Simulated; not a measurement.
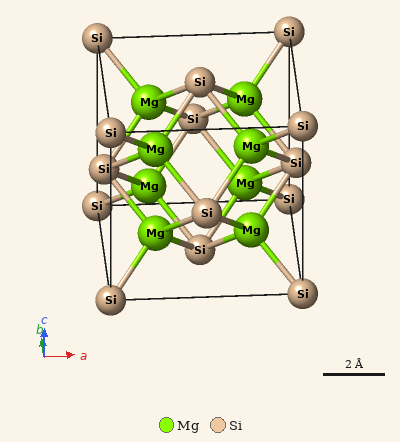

The structure as given in the input (ball-and-stick view of the cell 4 times as large as that of the calculation, set on its symmetry axes, seen at an oblique angle). An atom can appear more than once, as a periodic image.

**Single-point calculation of Mg2Si**

- system: Mg2Si (Fm-3m, 3 atoms in the cell)
- method: DFT, PBE, dispersion d3bj, plane waves, PAW, spin-polarised

The structure derives from an entry of the Crystallography Open Database.

### Input
```yaml
crystal:
  lattice:
    - [0.0, 3.1950003306, 3.1950003306]
    - [3.1950003306, 0.0, 3.1950003306]
    - [3.1950003306, 3.1950003306, 0.0]
  atoms:
    - { symbol: Mg, position: [0.25, 0.25, 0.25], spin: -1.0 }
    - { symbol: Mg, position: [0.75, 0.75, 0.75], spin: 2.0 }
    - { symbol: Si, position: [0.0, 0.0, 0.0], spin: 4.0 }
basis:
  ecutwfc: 500
  ecutrho_ratio: 4
kpoints:
  mp_grid: { grid: [10, 10, 10] }
hamiltonian:
  xc: pbe
  dispersion: d3bj
scf:
  occupations: { method: gaussian, width: 0.05 }
output:
  forces: true
  stress: true
magnetization:
  spin_polarized: true
```

Launch command:
```bash
dft run input.yaml --threads 4 --pin off --max-ram 9216MiB --backend cpu --events-out ev --progress --plain --runs-dir out
```

### Output
```
Engine: dft, aarch64-unknown-linux-gnu
Pseudopotentials: kind: paw
Pseudopotential: Mg, paw, valence charge 10, recommended cutoff 420 eV (normal), Mg.paw
Pseudopotential: Si, paw, valence charge 4, recommended cutoff 420 eV (normal), Si.paw
Functional definition: PBE
  parameter kappa = 0.804
  parameter beta = 0.06672455060314922
  exchange = pbe_x(kappa = kappa, mu = beta*pi^2/3)
  correlation = pbe_c(beta = beta)
Crystal: 3 atoms, lattice volume = 65.229 Å³
Basis set: ecut = 500 eV, 1639 PW (Γ), exchange–correlation on 72×72×72 points (8 copies of the dense FFT grid, shifted against one another)
Bands: 20, of which v1, the nominal top of the filled ones, is band 12 counted from 1 (11 counted from 0)
Symmetry: 24 space group operations
Space group: F-43m (ITA 216), of the structure as read, at distance tolerance 4.0e-5 Å
Magnetic group: BNS 216.74 (UNI 1576), of the structure as read, at distance tolerance 4.0e-5 Å
k-points: 47 of 1000 (time reversal used)
Non-local potential: Mg, projectors of the file, l = 0: 3, l = 1: 2, l = 2: 1
Non-local potential: Si, projectors of the file, l = 0: 2, l = 1: 2, l = 2: 2
PAW form: soft (Blöchl's): semilocal exchange-correlation on the pseudo side does not see the compensation charge
PAW one-centre angular grid: Mg, 110 points (default); XC on 64 Gauss nodes
PAW one-centre angular grid: Si, 110 points (default); XC on 64 Gauss nodes
Initial density: superposition of atomic densities (chi_scale 0.1, normalization cell, long waves kept (reshape's long-wave potential 0.00 eV rms))
Starting moments: Σ|m| = 7 μB on 3 of 3 sites
Initial wavefunctions: pseudopotential atomic-orbital guess
Functional: x = pbe(κ = 0.804, μ = 0.2195149727645171), c = pbe(β = 0.06672455060314922)
iter 1 solved again at ethr=2.21e-3 eV; its pass at ethr=3.10e-3 eV (dr2=5.30e-1 eV) is discarded
SCF iter   1: F=—  HF=-4480.142764 eV  |F-HF|=—  |Δ(HF+E_count)|=         —  Δρ=1.40e-1 (↑1.36e-1 ↓1.40e-1)  dr2=5.29e-1  dr2_m=1.13e1  M=0.416 μB ∫|m|=0.950 μB  β_m=0.30  ethr=2.21e-3  ⟨swp⟩=1.0  Hψ=12411  notcnv=0
preconditioner: auto → Kerker (q_TF=auto, 2.310 Å⁻¹)  [metal: Δε(μ)=0.019 eV  Ē_g=9.371 eV  σ=0.050 eV  W_gap=0.21  n_scr=14 (ndim 8)  ℏωp=13.0 eV  f_vac=0.000  D(μ)=1.07/eV (n_scr^D=8)]
spin=Collinear: Kerker preconditioning applied to the charge; magnetization (m = ρ↑ − ρ↓) channel mixes plain (no charge-response kernel on spin).
SCF iter   2: F=—  HF=-4482.466991 eV  |F-HF|=—  |Δ(HF+E_count)|=    2.32e0  Δρ=1.01e-1 (↑9.64e-2 ↓1.01e-1)  dr2=5.78e-1  dr2_m=5.75e0  M=0.134 μB ∫|m|=0.697 μB  β_m=0.30  ethr=2.20e-3  ⟨swp⟩=2.1  Hψ=2846  notcnv=0  defer=1
SCF iter   3: F=—  HF=-4483.822624 eV  |F-HF|=—  |Δ(HF+E_count)|=    1.36e0  Δρ=7.44e-2 (↑6.75e-2 ↓7.44e-2)  dr2=1.19e0  dr2_m=2.88e0  M=0.027 μB ∫|m|=0.516 μB  β_m=0.30  ethr=2.20e-3  ⟨swp⟩=1.9  Hψ=2541  notcnv=0  defer=30
SCF iter   4: F=—  HF=-4484.180683 eV  |F-HF|=—  |Δ(HF+E_count)|=   3.58e-1  Δρ=4.93e-2 (↑4.93e-2 ↓4.89e-2)  dr2=2.06e-2  dr2_m=1.44e0  M=0.055 μB ∫|m|=0.378 μB  β_m=0.30  ethr=2.20e-3  ⟨swp⟩=2.6  Hψ=3454  notcnv=0  defer=94
SCF iter   5: F=—  HF=-4484.451336 eV  |F-HF|=—  |Δ(HF+E_count)|=   2.71e-1  Δρ=3.52e-2 (↑3.50e-2 ↓3.52e-2)  dr2=2.08e-2  dr2_m=7.34e-1  M=0.011 μB ∫|m|=0.300 μB  β_m=0.30  ethr=8.57e-5  ⟨swp⟩=2.3  Hψ=3428  notcnv=0  defer=203
SCF iter   6: F=—  HF=-4484.597039 eV  |F-HF|=—  |Δ(HF+E_count)|=   1.46e-1  Δρ=2.52e-2 (↑2.46e-2 ↓2.52e-2)  dr2=5.77e-3  dr2_m=3.71e-1  M=0.005 μB ∫|m|=0.236 μB  β_m=0.30  ethr=8.57e-5  ⟨swp⟩=2.1  Hψ=2762  notcnv=0  defer=203
SCF iter   7: F=—  HF=-4484.673063 eV  |F-HF|=—  |Δ(HF+E_count)|=   7.60e-2  Δρ=1.81e-2 (↑1.74e-2 ↓1.81e-2)  dr2=4.39e-3  dr2_m=1.88e-1  M=0.002 μB ∫|m|=0.187 μB  β_m=0.30  ethr=2.41e-5  ⟨swp⟩=2.0  Hψ=2535  notcnv=0  defer=204
SCF iter   8: F=—  HF=-4484.712344 eV  |F-HF|=—  |Δ(HF+E_count)|=   3.93e-2  Δρ=1.29e-2 (↑1.25e-2 ↓1.29e-2)  dr2=1.25e-3  dr2_m=9.60e-2  M=0.000 μB ∫|m|=0.149 μB  β_m=0.30  ethr=1.83e-5  ⟨swp⟩=2.1  Hψ=2666  notcnv=0  defer=204
Mixer restart at iter 8: flushing history
spin-set hold released at iteration 8 (site moments contracting): the magnetisation degrees of freedom join the quasi-Newton model from the next iteration; the mixer history was flushed
SCF iter   9: F=—  HF=-4484.733965 eV  |F-HF|=—  |Δ(HF+E_count)|=   2.16e-2  Δρ=9.22e-3 (↑8.92e-3 ↓9.22e-3)  dr2=8.40e-4  dr2_m=4.92e-2  M=0.000 μB ∫|m|=0.119 μB  β_m=0.65  ethr=5.22e-6  ⟨swp⟩=2.6  Hψ=2471  notcnv=0  defer=204
SCF iter  10: F=—  HF=-4484.760986 eV  |F-HF|=—  |Δ(HF+E_count)|=   2.70e-2  Δρ=5.55e-4 (↑4.76e-4 ↓5.55e-4)  dr2=4.83e-5  dr2_m=1.55e-4  M=-0.000 μB ∫|m|=0.026 μB  β_m=0.82  ethr=3.50e-6  ⟨swp⟩=3.0  Hψ=3603  notcnv=0  defer=204
SCF iter  11: F=—  HF=-4484.761539 eV  |F-HF|=—  |Δ(HF+E_count)|=   5.53e-4  Δρ=2.39e-4 (↑1.99e-4 ↓2.39e-4)  dr2=1.69e-5  dr2_m=2.74e-5  M=-0.000 μB ∫|m|=0.011 μB  β_m=0.91  ethr=2.01e-7  ⟨swp⟩=2.3  Hψ=2419  notcnv=0  defer=201
SCF iter  12: F=—  HF=-4484.761625 eV  |F-HF|=—  |Δ(HF+E_count)|=   8.61e-5  Δρ=2.13e-5 (↑1.52e-5 ↓2.13e-5)  dr2=1.95e-6  dr2_m=2.16e-8  M=-0.000 μB ∫|m|=0.000 μB  β_m=0.96  ethr=7.03e-8  ⟨swp⟩=2.9  Hψ=2282  notcnv=0  defer=201
SCF iter  13: F=—  HF=-4484.761626 eV  |F-HF|=—  |Δ(HF+E_count)|=   1.30e-6  Δρ=8.56e-6 (↑8.56e-6 ↓7.56e-6)  dr2=3.39e-7  dr2_m=7.89e-9  M=0.000 μB ∫|m|=0.000 μB  β_m=0.98  ethr=8.13e-9  ⟨swp⟩=2.0  Hψ=2004  notcnv=0  defer=203
SCF iter  14: F=—  HF=-4484.761627 eV  |F-HF|=—  |Δ(HF+E_count)|=   2.62e-7  Δρ=2.40e-6 (↑2.40e-6 ↓2.07e-6)  dr2=9.00e-9  dr2_m=9.85e-10  M=0.000 μB ∫|m|=0.000 μB  β_m=0.93  ethr=4.17e-10  ⟨swp⟩=2.3  Hψ=5439  notcnv=0
SCF iter  15: F=—  HF=-4484.761627 eV  |F-HF|=—  |Δ(HF+E_count)|=   4.51e-9  Δρ=5.95e-7 (↑5.72e-7 ↓5.95e-7)  dr2=3.00e-10  dr2_m=1.02e-10  M=0.000 μB ∫|m|=0.000 μB  β_m=0.95  ethr=3.75e-11  ⟨swp⟩=3.1  Hψ=4518  notcnv=0
SCF iter  16: F=-4484.761627 eV  HF=-4484.761627 eV  |F-HF|=2.18e-11  |Δ(HF+E_count)|=  9.55e-10  Δρ=1.26e-7 (↑1.17e-7 ↓1.26e-7)  dr2=2.87e-11  dr2_m=3.56e-12  M=0.000 μB ∫|m|=0.000 μB  ethr=1.25e-12  ⟨swp⟩=3.0  Hψ=3587  notcnv=0
SCF 1 converged in 16 iterations: F = -4484.761627 eV  dr2 = 2.87e-11
  greatest PAW one-centre occupation: 1.000 electrons in one spin orbital (limit 2), on the Mg atom at site 0 (counted from 0), in its partial waves of l = 0
```

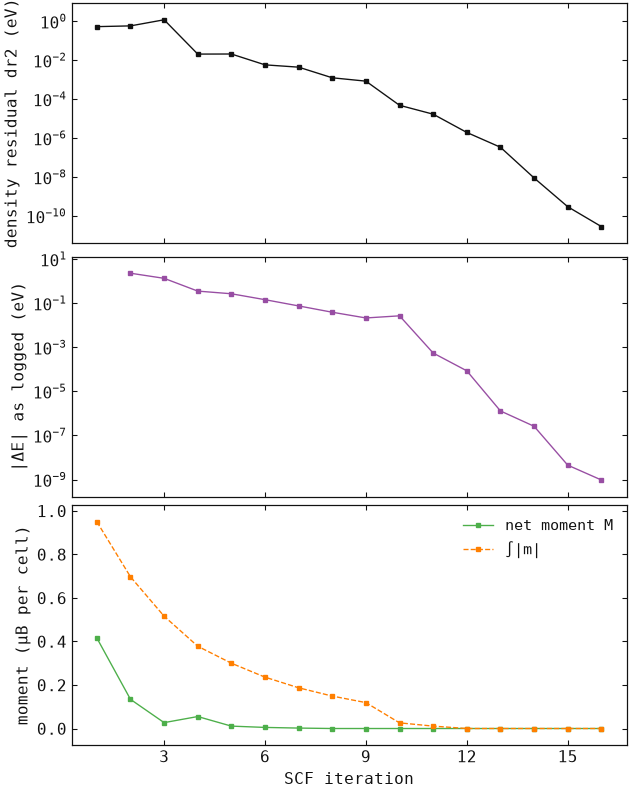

Convergence of the self-consistent field: density residual dr2, size of the energy change and magnetic moment against the SCF iteration. The residual comes down, with one marked jump up, by a factor of about 2, at step 3. The net moment goes from 0.4 to 0.0 μB per cell, and ∫|m| falls to zero.

```
WARN: the starting moments were not kept: the SCF closed with an absolute magnetisation of 3.8e-6 μB, where they sum to 7 μB in size (3 sites). That is at most 0.1 of that sum. Measured as dr2_m measures the in/out step, that magnetisation stands 9.3e-13 eV from none, at or under the dr2_threshold of 1.0e-7 eV: it is no larger than a step whose dr2_m would equal this threshold. The system may hold no moment; this SCF shows only that its start led to no more than that. To try another start: raise the starting moments (crystal.atoms[].spin, magnetization.per_species, magnetization.initial_magnetization, or on a non-collinear deck that types none of these the spinor_matrix: blocks that start its atoms; where the total moment is fixed, keep their sum and leave initial_magnetization as it is; typed ones take the place of any that the run laid by itself, positive ones on a crystal's lanthanoids without a Hubbard term where scf.initial_density.shell_occupations: [] is typed) or, if the notice of its spin-set hold's release reads "site moments contracting" or "site moments show no strong build", lengthen the hold (scf.mixing.spin_hold: { on: { confirm: 4 } }). Each may lead to a state that holds a moment. A second SCF, from the converged charge density, with the starting moments and any scf.initial_density.shell_occupations laid on it anew, would have followed, and was not run: the deck does not ask for one (magnetization.retry_lost_moments is false, the default). To let it run, set magnetization.retry_lost_moments: true and run the deck again, where that key's refused combinations let it; where memory then withholds it, that run's warning says so.
SCF converged after 16 iterations
Magnetization: 0.0000 μB (12.0000 up, 12.0000 down)
Absolute magnetization: 0.0000 μB (∫|ρ↑−ρ↓|, with the PAW one-centre terms)
Spin contamination: 0.0000 ħ² per cell (⟨S²⟩ above its minimum at these occupations)
Per-site moments (μB) at R_I (Å): [(2.1494837759246462e-7, 1.141367473702203), (-4.94966052701912e-7, 1.1413674737022028), (-3.9912364913442666e-7, 1.1413674737022028)]
Free energy (F): -4484.761627 eV
Harris-Foulkes:  -4484.761627 eV  (|F-HF|=2.18e-11)
Internal energy: -4484.761626 eV  (E = F + TS)
E sigma→0 (E₀):  -4484.761626 eV
Entropy (-TS):   -0.000001 eV (-0.000 meV/atom)
Fermi energy:    5.843399 eV
--- Per-component energies (eV) ---
  E_band       = -708.044642
  E_kinetic    = 190.132273
  E_local      = -3413.856966  (includes V_loc(G=0)·N_el)
  E_nonlocal   = 216.816767
  E_hartree    = 1239.109544
  E_xc         = -112.450120
  E_vxc        = -120.643304  (∫ρ·V_xc dr)
  E_paw        = -1097.667719  (= ΣΔE_a)
  E_vpaw       = -58.712329  (= ΣTr[D̂ρ^β])
  E_aug_tail   = 0.000001  (compensation charges beyond the density's cutoff)
  E_ewald      = -1505.975770
  E_disp       = -0.869636  (pairwise vdW)
  E_smearing   = -0.000001  (= −TS)
  E_closure    = 0.000000  (closes the sum)
  Σ components = -4484.761627   (vs F -4484.761627, Δ=0.00e0)
--- Forces (eV/Å), atoms counted from 1 ---
  atom   1  Mg    -0.00000000     0.00000000    -0.00000000
  atom   2  Mg     0.00000000    -0.00000000    -0.00000000
  atom   3  Si     0.00000000    -0.00000000    -0.00000000
  max |Σ_I F_I| component: 6.48e-17 eV/Å
--- Stress (GPa, compression-positive) ---
       -2.905293      -0.000000      -0.000000
       -0.000000      -2.905293       0.000000
       -0.000000       0.000000      -2.905293
  P = ⅓ Tr σ = -2.9053 GPa (-29.053 kbar)
```

### Summary

```tsv
quantity	value
outcome	converged
space group (tolerance 0.01 Å)	Fm-3m (225)
electrons treated	24
free energy	−4484.7616 eV
Fermi energy	5.843 eV
net moment of the cell	0.00 μB
integrated absolute moment	0.00 μB
pressure	−2.91 GPa
largest force (length of the vector)	under 0.001 eV/Å
hardware	4 threads of Arm Neoverse V1, 24 GiB of memory available, shared host
wall time	7.2 s (CPU time 27 s)
peak memory	0.47 GiB
```

### Notes

Settings chosen away from the usual ones: hamiltonian.xc = "pbe", magnetization = {"spin_polarized": true}, hamiltonian.dispersion = "d3bj". The program warns: some starting moments were not kept.
